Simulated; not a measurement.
**B5N5O (slab): density, localisation and related maps**

Input

```
crystal:
  lattice:
    - [2.5064380638, 0.0, 0.0]
    - [-1.2532190319, 2.1706390363, 0.0]
    - [0.0, 0.0, 32.2336960307]
  atoms:
    - { symbol: B, position: [0.6666666667, 0.3333333333, 0.2636992045] }
    - { symbol: "N", position: [0.3333333333, 0.6666666667, 0.2636992045] }
    - { symbol: B, position: [0.3333333333, 0.6666666667, 0.3663378844] }
    - { symbol: "N", position: [0.6666666667, 0.3333333333, 0.3663378844] }
    - { symbol: B, position: [0.6666666667, 0.3333333333, 0.4689765642] }
    - { symbol: "N", position: [0.3333333333, 0.6666666667, 0.4689765642] }
    - { symbol: B, position: [0.3333333333, 0.6666666667, 0.571615244] }
    - { symbol: "N", position: [0.6666666667, 0.3333333333, 0.571615244] }
    - { symbol: B, position: [0.6666666667, 0.3333333333, 0.6742539239] }
    - { symbol: "N", position: [0.3333333333, 0.6666666667, 0.6742539239] }
    - { symbol: O, position: [0.3333333333, 0.6666666667, 0.7170662653], spin: 2.0 }
basis:
  ecutwfc: 420
kpoints:
  mp_grid: { grid: [12, 12, 1] }
hamiltonian:
  xc: pbe
  dispersion: d3bj
scf:
  occupations: { method: gaussian, width: 0.05 }
output:
  forces: true
  eigenvalues: true
  populations: true
  write_density: true
  write_potential: true
  elf: true
  volumetric_format: npy
magnetization:
  spin_polarized: true
relax:
  adjacent_minimum: "off"
  f_tol: 0.03
  max_steps: 70
  constraints: [{ sites: [0, 1, 2, 3] }]
efield:
  axis: 3
  dipole_correction: true
  ramp_width: 0.04
```

Launched as:

```sh
dft run input.yaml --threads 1 --pin off --max-ram 2560MiB --backend cpu --events-out ev --progress --plain --runs-dir out
```

The fields are those of the relaxed geometry.

The program warned that a starting moment wasn't kept; spin-polarised, but the moments vanished.

All numbers below come from an electronic-structure code, DFT PBE+D3(BJ), scalar-relativistic, plane waves, PAW.

The density is the valence pseudo-density of a PAW calculation; it isn't the true density close to the nuclei.

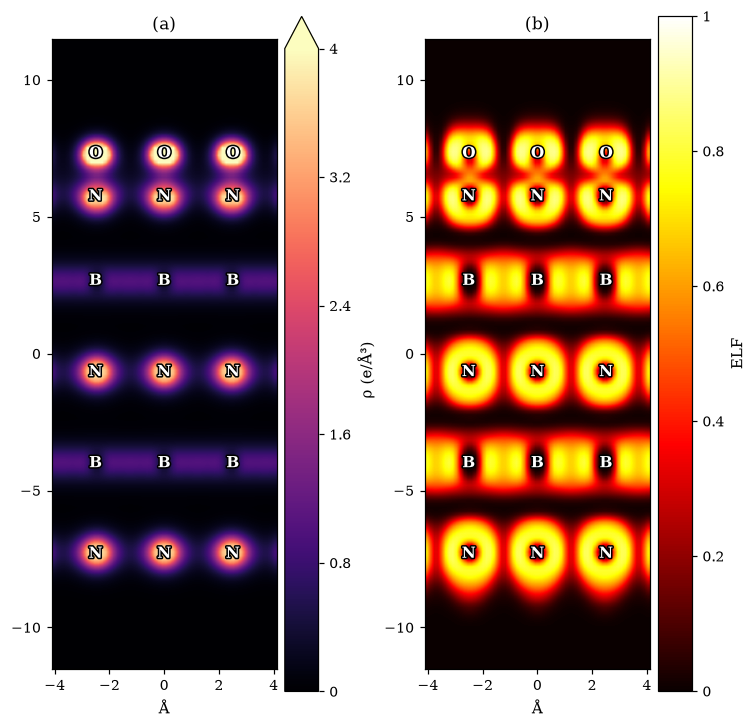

Figure 1. (a) valence pseudo-density; (b) ELF on the (100) plane of the calculation cell, a cut from vacuum to vacuum.

What does the map show?

The section cuts through N, B and O sites. Atoms just off the plane (B, 0.7 Å away and N, 0.7 Å away) can leave unmarked features too. N–O (1.57 Å): ρ is about 1.4 e/Å³ halfway; the ELF peaks at about 0.60 between the atoms. The density dies away to nearly zero in the vacuum.

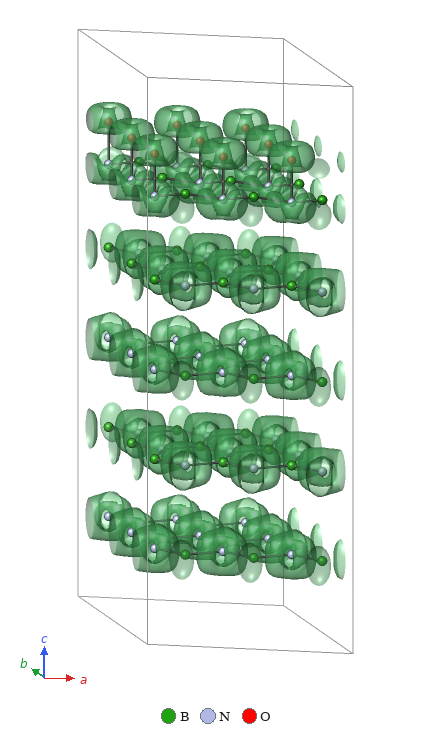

Figure 2. Isosurface of the ELF at 0.75 (green), seen slightly off an axis. Core shells and regions of very low density are left out. Sticks mark near contacts.

Identify the bonds, lone pairs and shells in this picture.

The surface consists of five regions on N in which the atom's valence shell and bonds are merged and one region wrapped around O (its valence shell), counted in one cell of 11 atoms. Counts are for one cell; the picture repeats the cell along the surface. Profiles from the grid: B–N (1.45 Å): the ELF peaks at about 0.95 between the atoms; a shared but strongly polarised pair.

Metal or insulator at this level of theory?

It is gapped, with a Kohn–Sham gap of 0.76 eV on the k-point mesh (the band edges may lie off the mesh, which would make the gap smaller).

Run time: the PBE+D3(BJ) relaxation behind this (11 atoms in its input) took 2.3 min on one thread of Intel Xeon 6975P-C (Granite Rapids), with a peak memory of 0.56 GiB. The host was shared, so the time is rough. The program was a development build.
